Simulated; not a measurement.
System: TiOF₂, space group P4/mmm (No. 123).

Structure:
```
Ti O F
1.0
     3.89891    0.00000    0.00000
     0.00000    3.89891    0.00000
     0.00000    0.00000    3.66326
Ti O F
1 1 2
Direct
  0.00000 0.00000 0.00000
  0.00000 0.00000 0.50000
  0.50000 0.00000 0.00000
  0.00000 0.50000 0.00000
```

How it was computed, with an electronic-structure code: perturbation theory at the zone centre of a relaxed insulator, optical modes (intensities summed over a level), dielectric tensors and Born charges, a negative frequency is imaginary, spin-unpolarised plane waves. Level: PBEsol.

```
            setting   value
periodic directions       3
         potentials     PAW
        wave cutoff  420 eV
             k mesh   6×6×6
```

What does the calculation give for the infrared spectrum of the zone-centre phonons?

Three modes are imaginary, the softest at 350.1i cm⁻¹, so the structure is dynamically unstable. The strongest infrared line is at 376.4 cm⁻¹, followed by 443.8 (89 % of it) and 156.9 (37 % of it).

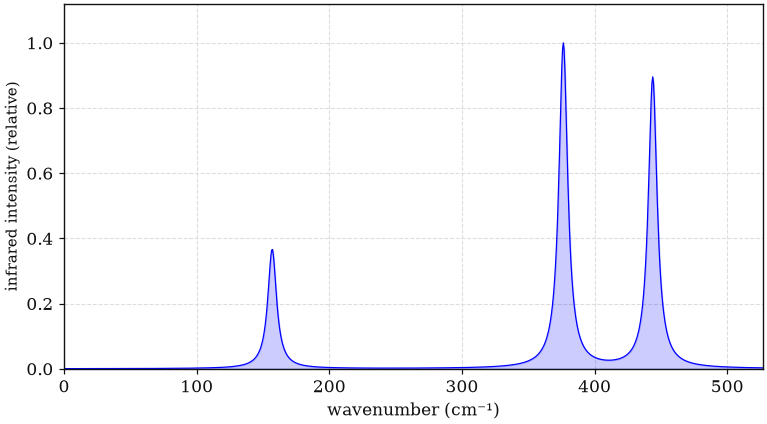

Lines are broadened by Lorentzians of 8 cm⁻¹ full width; the spectrum is scaled to its strongest line. These are zero-field (TO) frequencies; inactive modes don't show. Modes with imaginary frequency are left out of the spectrum.

Caveats: response not fully shown to be converged on the k mesh.

Run time: the PBEsol phonon run behind this took 77 s of wall time on 2 threads of Arm Neoverse V2, with a peak memory of 0.78 GiB. Launch command: `dft run input.yaml --threads 2 --pin off --max-ram 2211MiB --backend cpu --events-out ev --progress --plain --runs-dir out`. The host was shared, so the time is rough. The program was a development build.
